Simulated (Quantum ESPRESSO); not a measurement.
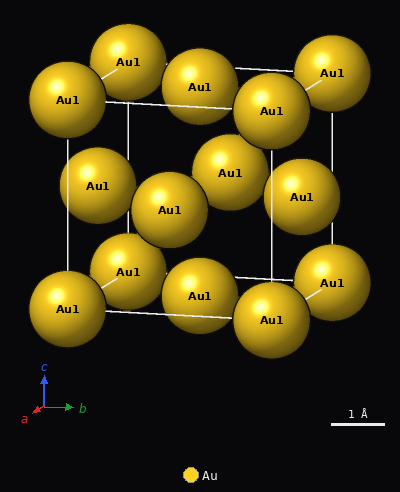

The input geometry (spheres-only view of the cell 4 times as large as that of the calculation, set on its symmetry axes, seen slightly off an axis; atoms are numbered from 1 in the order of the input). An atom can appear more than once, as a periodic image.

# Run report: Au, projected density-of-states run (part 1 of 3)

Au (Fm-3m, 1 atom in the cell), computed with Kohn-Sham DFT of a periodic cell, PBE, spin-orbit coupling, PseudoDojo 0.4 FR PBE standard, no spin polarisation (Quantum ESPRESSO 7.5).

The structure derives from an entry of the Crystallography Open Database.

**Input**
```
&CONTROL
  calculation = 'scf'
  prefix = 'pwscf'
  outdir = './tmp'
  pseudo_dir = './pseudo'
  tprnfor = .true.
  tstress = .true.
  disk_io = 'low'
/
&SYSTEM
  space_group = 225
  A = 4.07
  nat = 1
  ntyp = 1
  ecutwfc = 99
  nbnd = 32
  occupations = 'smearing'
  smearing = 'fd'
  degauss = 0.00367493
  noncolin = .true.
  lspinorb = .true.
/
&ELECTRONS
  conv_thr = 2d-10
  electron_maxstep = 120
  mixing_beta = 0.5
  mixing_mode = 'TF'
/
ATOMIC_SPECIES
Au   196.9666 Au.upf
ATOMIC_POSITIONS crystal_sg
Au     0.0000000000    0.0000000000    0.0000000000
K_POINTS automatic
11 11 11 0 0 0
```

**File pp_density.in**
```
&INPUTPP
  prefix = 'pwscf'
  outdir = './tmp'
  filplot = 'density.dat'
  plot_num = 0
/
&PLOT
  nfile = 1
  filepp(1) = 'density.dat'
  iflag = 3
  output_format = 6
  fileout = 'density.cube'
/
```

**File pp_potential.in**
```
&INPUTPP
  prefix = 'pwscf'
  outdir = './tmp'
  filplot = 'potential.dat'
  plot_num = 11
/
&PLOT
  nfile = 1
  filepp(1) = 'potential.dat'
  iflag = 3
  output_format = 6
  fileout = 'potential.cube'
/
```

**File nscf.in**
```
&CONTROL
  calculation = 'nscf'
  prefix = 'pwscf'
  outdir = './tmp'
  pseudo_dir = './pseudo'
  disk_io = 'low'
/
&SYSTEM
  space_group = 225
  A = 4.07
  nat = 1
  ntyp = 1
  ecutwfc = 99
  nbnd = 32
  occupations = 'tetrahedra_opt'
  noncolin = .true.
  lspinorb = .true.
/
&ELECTRONS
  conv_thr = 1d-08
  electron_maxstep = 120
  mixing_beta = 0.5
  mixing_mode = 'TF'
/
ATOMIC_SPECIES
Au   196.9666 Au.upf
ATOMIC_POSITIONS crystal_sg
Au     0.0000000000    0.0000000000    0.0000000000
K_POINTS automatic
17 17 17 0 0 0
```

**File projwfc.in**
```
&PROJWFC
  prefix = 'pwscf'
  outdir = './tmp'
  filpdos = 'p'
  Emin = 6
  Emax = 31
  DeltaE = 0.05
/
```

Command:
```bash
OMP_NUM_THREADS=1 pw.x -in pw.in > pw.out
OMP_NUM_THREADS=1 pp.x -in pp_density.in > pp_density.out
OMP_NUM_THREADS=1 pp.x -in pp_potential.in > pp_potential.out
OMP_NUM_THREADS=1 pw.x -in nscf.in > nscf.out
OMP_NUM_THREADS=1 projwfc.x -in projwfc.in > projwfc.out
```

**Output**
```
This program is part of the open-source Quantum ESPRESSO suite
     for quantum simulation of materials; please cite
         "P. Giannozzi et al., J. Phys.:Condens. Matter 21 395502 (2009);
         "P. Giannozzi et al., J. Phys.:Condens. Matter 29 465901 (2017);
         "P. Giannozzi et al., J. Chem. Phys. 152 154105 (2020);
          URL
     in publications or presentations arising from this work. More details at

     G-vector sticks info
     --------------------
     sticks:   dense  smooth     PW     G-vecs:    dense   smooth      PW
     Sum         805     805    253                15089    15089    2637

     Using Slab Decomposition

     bravais-lattice index     =            2
     lattice parameter (alat)  =       7.6912  a.u.
     unit-cell volume          =     113.7417 (a.u.)^3
     number of atoms/cell      =            1
     number of atomic types    =            1
     number of electrons       =        19.00
     number of Kohn-Sham states=           32
     kinetic-energy cutoff     =      99.0000  Ry
     charge density cutoff     =     396.0000  Ry
     scf convergence threshold =      2.0E-10
     mixing beta               =       0.5000
     number of iterations used =            8  TF        mixing
     Exchange-correlation= PBE
                           (   1   4   3   4   0   0   0)
     Non magnetic calculation with spin-orbit

     celldm(1)=   7.691185  celldm(2)=   0.000000  celldm(3)=   0.000000
     celldm(4)=   0.000000  celldm(5)=   0.000000  celldm(6)=   0.000000

     crystal axes: (cart. coord. in units of alat)
               a(1) = (  -0.500000   0.000000   0.500000 )
               a(2) = (   0.000000   0.500000   0.500000 )
               a(3) = (  -0.500000   0.500000   0.000000 )

     reciprocal axes: (cart. coord. in units 2 pi/alat)
               b(1) = ( -1.000000 -1.000000  1.000000 )
               b(2) = (  1.000000  1.000000  1.000000 )
               b(3) = ( -1.000000  1.000000 -1.000000 )

     PseudoPot. # 1 for Au read from file:
     Au.upf
     Pseudo is Norm-conserving + core correction, Zval = 19.0
     Generated using ONCVPSP code by D. R. Hamann
     Using radial grid of 1356 points, 12 beta functions with:
                l(1) =   0
                l(2) =   0
                l(3) =   1
                l(4) =   1
                l(5) =   1
                l(6) =   1
                l(7) =   2
                l(8) =   2
                l(9) =   2
               l(10) =   2
               l(11) =   3
               l(12) =   3

     atomic species   valence    mass     pseudopotential
     Au               19.00   196.96660     Au( 1.00)

     48 Sym. Ops., with inversion, found

   Cartesian axes

     site n.     atom                  positions (alat units)
         1        Au     tau(   1) = (   0.0000000   0.0000000   0.0000000  )

     number of k points=    56  Fermi-Dirac smearing, width (Ry)=  0.0037
                       cart. coord. in units 2pi/alat
        k(    1) = (   0.0000000   0.0000000   0.0000000), wk =   0.0007513
        k(    2) = (  -0.0909091   0.0909091  -0.0909091), wk =   0.0060105
        k(    3) = (  -0.1818182   0.1818182  -0.1818182), wk =   0.0060105
        k(    4) = (  -0.2727273   0.2727273  -0.2727273), wk =   0.0060105
        k(    5) = (  -0.3636364   0.3636364  -0.3636364), wk =   0.0060105
        k(    6) = (  -0.4545455   0.4545455  -0.4545455), wk =   0.0060105
        k(    7) = (   0.0000000   0.1818182   0.0000000), wk =   0.0045079
        k(    8) = (  -0.0909091   0.2727273  -0.0909091), wk =   0.0180316
        k(    9) = (  -0.1818182   0.3636364  -0.1818182), wk =   0.0180316
        k(   10) = (  -0.2727273   0.4545455  -0.2727273), wk =   0.0180316
        k(   11) = (  -0.3636364   0.5454545  -0.3636364), wk =   0.0180316
        k(   12) = (   0.5454545  -0.3636364   0.5454545), wk =   0.0180316
        k(   13) = (   0.4545455  -0.2727273   0.4545455), wk =   0.0180316
        k(   14) = (   0.3636364  -0.1818182   0.3636364), wk =   0.0180316
        k(   15) = (   0.2727273  -0.0909091   0.2727273), wk =   0.0180316
        k(   16) = (   0.1818182  -0.0000000   0.1818182), wk =   0.0090158
        k(   17) = (   0.0000000   0.3636364   0.0000000), wk =   0.0045079
        k(   18) = (  -0.0909091   0.4545455  -0.0909091), wk =   0.0180316
        k(   19) = (  -0.1818182   0.5454545  -0.1818182), wk =   0.0180316
        k(   20) = (  -0.2727273   0.6363636  -0.2727273), wk =   0.0180316
        k(   21) = (   0.6363636  -0.2727273   0.6363636), wk =   0.0180316
        k(   22) = (   0.5454545  -0.1818182   0.5454545), wk =   0.0180316
        k(   23) = (   0.4545455  -0.0909091   0.4545455), wk =   0.0180316
        k(   24) = (   0.3636364   0.0000000   0.3636364), wk =   0.0090158
        k(   25) = (   0.0000000   0.5454545   0.0000000), wk =   0.0045079
        k(   26) = (  -0.0909091   0.6363636  -0.0909091), wk =   0.0180316
        k(   27) = (  -0.1818182   0.7272727  -0.1818182), wk =   0.0180316
        k(   28) = (   0.7272727  -0.1818182   0.7272727), wk =   0.0180316
        k(   29) = (   0.6363636  -0.0909091   0.6363636), wk =   0.0180316
        k(   30) = (   0.5454545   0.0000000   0.5454545), wk =   0.0090158
        k(   31) = (   0.0000000   0.7272727   0.0000000), wk =   0.0045079
        k(   32) = (  -0.0909091   0.8181818  -0.0909091), wk =   0.0180316
        k(   33) = (   0.8181818  -0.0909091   0.8181818), wk =   0.0180316
        k(   34) = (   0.7272727   0.0000000   0.7272727), wk =   0.0090158
        k(   35) = (   0.0000000   0.9090909   0.0000000), wk =   0.0045079
        k(   36) = (   0.9090909  -0.0000000   0.9090909), wk =   0.0090158
        k(   37) = (  -0.1818182   0.3636364   0.0000000), wk =   0.0180316
        k(   38) = (  -0.2727273   0.4545455  -0.0909091), wk =   0.0360631
        k(   39) = (  -0.3636364   0.5454545  -0.1818182), wk =   0.0360631
        k(   40) = (   0.5454545  -0.3636364   0.7272727), wk =   0.0360631
        k(   41) = (  -0.1818182   0.5454545   0.0000000), wk =   0.0180316
        k(   42) = (  -0.2727273   0.6363636  -0.0909091), wk =   0.0360631
        k(   43) = (   0.6363636  -0.2727273   0.8181818), wk =   0.0360631
        k(   44) = (   0.5454545  -0.1818182   0.7272727), wk =   0.0360631
        k(   45) = (   0.4545455  -0.0909091   0.6363636), wk =   0.0360631
        k(   46) = (   0.3636364   0.0000000   0.5454545), wk =   0.0180316
        k(   47) = (  -0.1818182   0.7272727   0.0000000), wk =   0.0180316
        k(   48) = (   0.7272727  -0.1818182   0.9090909), wk =   0.0360631
        k(   49) = (   0.6363636  -0.0909091   0.8181818), wk =   0.0360631
        k(   50) = (   0.5454545   0.0000000   0.7272727), wk =   0.0180316
        k(   51) = (   0.8181818  -0.0909091   1.0000000), wk =   0.0180316
        k(   52) = (   0.7272727   0.0000000   0.9090909), wk =   0.0180316
        k(   53) = (   0.6363636  -0.2727273   1.0000000), wk =   0.0180316
        k(   54) = (   0.5454545  -0.1818182   0.9090909), wk =   0.0360631
        k(   55) = (   0.6363636  -0.0909091   1.0000000), wk =   0.0180316
        k(   56) = (   0.5454545   0.0000000   0.9090909), wk =   0.0180316

     Dense  grid:    15089 G-vectors     FFT dimensions: (  36,  36,  36)

     Initial potential from superposition of free atoms

     starting charge      18.9999, renormalised to      19.0000
     Starting wfcs are   20 randomized atomic wfcs +   12 random wfcs

     Self-consistent Calculation

     iteration #  1     ecut=    99.00 Ry     beta= 0.50
     Davidson diagonalization with overlap
     ethr =  1.00E-02,  avg # of iterations =  5.2

     Threshold (ethr) on eigenvalues was too large:
     Diagonalizing with lowered threshold

     Davidson diagonalization with overlap
     ethr =  3.43E-04,  avg # of iterations =  1.9

     total energy              =    -295.40597734 Ry
     estimated scf accuracy    <       0.06432563 Ry

     iteration #  2     ecut=    99.00 Ry     beta= 0.50
     Davidson diagonalization with overlap
     ethr =  3.39E-04,  avg # of iterations =  1.1

     total energy              =    -295.40550870 Ry
     estimated scf accuracy    <       0.01188812 Ry

     iteration #  3     ecut=    99.00 Ry     beta= 0.50
     Davidson diagonalization with overlap
     ethr =  6.26E-05,  avg # of iterations =  2.3

     total energy              =    -295.40722489 Ry
     estimated scf accuracy    <       0.00063137 Ry

     iteration #  4     ecut=    99.00 Ry     beta= 0.50
     Davidson diagonalization with overlap
     ethr =  3.32E-06,  avg # of iterations =  4.5

     total energy              =    -295.40724781 Ry
     estimated scf accuracy    <       0.00002685 Ry

     iteration #  5     ecut=    99.00 Ry     beta= 0.50
     Davidson diagonalization with overlap
     ethr =  1.41E-07,  avg # of iterations =  1.7

     total energy              =    -295.40725403 Ry
     estimated scf accuracy    <       0.00000578 Ry

     iteration #  6     ecut=    99.00 Ry     beta= 0.50
     Davidson diagonalization with overlap
     ethr =  3.04E-08,  avg # of iterations =  2.0

     total energy              =    -295.40725340 Ry
     estimated scf accuracy    <       0.00000348 Ry

     iteration #  7     ecut=    99.00 Ry     beta= 0.50
     Davidson diagonalization with overlap
     ethr =  1.83E-08,  avg # of iterations =  2.0

     total energy              =    -295.40725382 Ry
     estimated scf accuracy    <       0.00000064 Ry

     iteration #  8     ecut=    99.00 Ry     beta= 0.50
     Davidson diagonalization with overlap
     ethr =  3.35E-09,  avg # of iterations =  2.0

     total energy              =    -295.40725391 Ry
     estimated scf accuracy    <       0.00000026 Ry

     iteration #  9     ecut=    99.00 Ry     beta= 0.50
     Davidson diagonalization with overlap
     ethr =  1.35E-09,  avg # of iterations =  1.0

     total energy              =    -295.40725393 Ry
     estimated scf accuracy    <          3.3E-09 Ry

     iteration # 10     ecut=    99.00 Ry     beta= 0.50
     Davidson diagonalization with overlap
     ethr =  1.74E-11,  avg # of iterations =  2.0

     total energy              =    -295.40725393 Ry
     estimated scf accuracy    <          3.9E-10 Ry

     iteration # 11     ecut=    99.00 Ry     beta= 0.50
     Davidson diagonalization with overlap
     ethr =  2.03E-12,  avg # of iterations =  1.7

     End of self-consistent calculation

          k = 0.0000 0.0000 0.0000 (  1917 PWs)   bands (ev):

   -84.3704 -84.3704 -47.9941 -47.9941 -31.3958 -31.3958 -31.3958 -31.3958
    11.0376  11.0376  15.6536  15.6536  15.6536  15.6536  16.8432  16.8432
    18.0829  18.0829  18.0829  18.0829  35.4709  35.4709  38.6900  38.6900
    39.7599  39.7599  39.7599  39.7599  44.5234  44.5234  47.7670  47.7670

          k =-0.0909 0.0909-0.0909 (  1892 PWs)   bands (ev):

   -84.3694 -84.3694 -47.9977 -47.9977 -31.4136 -31.4136 -31.3994 -31.3994
    11.3256  11.3256  15.6516  15.6516  15.6973  15.6973  16.8912  16.8912
    17.9931  17.9931  18.1014  18.1014  35.7925  35.7925  37.6728  37.6728
    39.4983  39.4983  40.1050  40.1050  44.8532  44.8532  46.8209  46.8209

          k =-0.1818 0.1818-0.1818 (  1901 PWs)   bands (ev):

   -84.3667 -84.3667 -48.0075 -48.0075 -31.4613 -31.4613 -31.4093 -31.4093
    12.1126  12.1126  15.6462  15.6462  15.7614  15.7614  17.0762  17.0762
    17.8237  17.8237  18.2320  18.2320  34.6040  34.6040  36.6371  36.6371
    40.0363  40.0363  40.9881  40.9881  42.9766  42.9766  45.0185  45.0185

          k =-0.2727 0.2727-0.2727 (  1901 PWs)   bands (ev):

   -84.3632 -84.3632 -48.0204 -48.0204 -31.5232 -31.5232 -31.4221 -31.4221
    13.0376  13.0376  15.7359  15.7359  15.9657  15.9657  17.1068  17.1068
    18.0025  18.0025  18.5800  18.5800  31.2230  31.2230  36.3848  36.3848
    39.9065  39.9065  41.4393  41.4393  43.1064  43.1064  43.9246  43.9246

          k =-0.3636 0.3636-0.3636 (  1892 PWs)   bands (ev):

   -84.3599 -84.3599 -48.0322 -48.0322 -31.5795 -31.5795 -31.4339 -31.4339
    13.4656  13.4656  15.6334  15.6334  16.8477  16.8477  17.3023  17.3023
    18.5661  18.5661  19.0576  19.0576  27.7105  27.7105  35.5281  35.5281
    38.5281  38.5281  40.0731  40.0731  44.7002  44.7002  44.8263  44.8263

          k =-0.4545 0.4545-0.4545 (  1904 PWs)   bands (ev):

   -84.3580 -84.3580 -48.0392 -48.0392 -31.6128 -31.6128 -31.4409 -31.4409
    13.5105  13.5105  15.5502  15.5502  16.7301  16.7301  18.6273  18.6273
    19.4068  19.4068  19.4935  19.4935  24.8012  24.8012  34.9824  34.9824
    37.4805  37.4805  38.9918  38.9918  45.5200  45.5201  46.1159  46.1160

          k = 0.0000 0.1818 0.0000 (  1892 PWs)   bands (ev):

   -84.3691 -84.3691 -47.9989 -47.9989 -31.4150 -31.4150 -31.4052 -31.4052
    11.4227  11.4227  15.5815  15.5815  15.7728  15.7728  16.9135  16.9135
    17.9200  17.9200  18.1529  18.1529  35.9445  35.9445  38.0941  38.0941
    38.9187  38.9187  39.6119  39.6119  45.3606  45.3606  46.8291  46.8295

          k =-0.0909 0.2727-0.0909 (  1897 PWs)   bands (ev):

   -84.3669 -84.3669 -48.0067 -48.0067 -31.4512 -31.4512 -31.4145 -31.4145
    12.0530  12.0530  15.4876  15.4876  15.8757  15.8757  17.0851  17.0851
    17.7601  17.7601  18.2708  18.2708  35.7503  35.7503  36.7562  36.7562
    38.7231  38.7231  40.2028  40.2028  43.4101  43.4101  45.4829  45.4829

          k =-0.1818 0.3636-0.1818 (  1901 PWs)   bands (ev):
```

Time and hardware: the Quantum ESPRESSO run behind this took 3.5 min (wall time) on one thread of AMD EPYC 7B13 (Zen 3). The host was shared with other jobs, which can slow a run.
